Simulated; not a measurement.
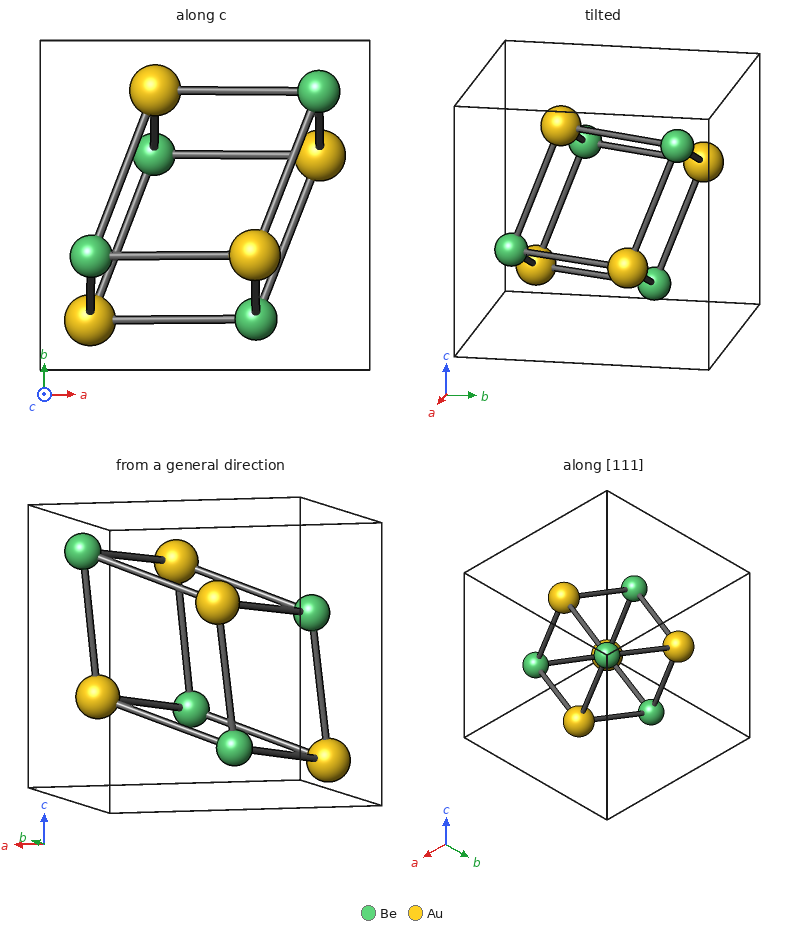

The image is a ball-and-stick drawing of a crystal, viewed along the c axis, slightly off an axis, from a general direction and along [111]. Thin lines show the conventional unit cell, with boundary atoms drawn in all their periodic places.

The lattice constants are a = 4.75 Å, b = 4.75 Å, c = 4.75 Å, α = 90.00°, β = 90.00°, γ = 90.00°.

Work out the formula from the picture.

BeAu. The cell holds 4 Be, 4 Au, counting shared atoms by their share.

Identify the space group.

P2_13 (No. 198), with Be on 4a and Au on 4a.

Describe the bonded network.

The bonds build a three-dimensional framework.

Origin of the cell: a structure based on an entry of the Crystallography Open Database. The cell was then strained or its atoms displaced on purpose. The atoms were relaxed in a fixed cell with the program, DFT PBEsol, scalar-relativistic, plane waves, PAW.

At this level of theory the run's own cell isn't at rest (stretched, at -8 GPa), so its distances can differ from those at equilibrium, the more so the softer the solid.

Run time: a run of the PBEsol relaxation behind this (8 atoms in its input) needed 41 s of wall time on 2 threads of Arm Neoverse V1, with a peak memory of 0.46 GiB. Command: `dft run input.yaml --threads 2 --pin off --max-ram 5120MiB --backend cpu --events-out ev --progress --plain --runs-dir out`. The host was shared, and the program was a development build.
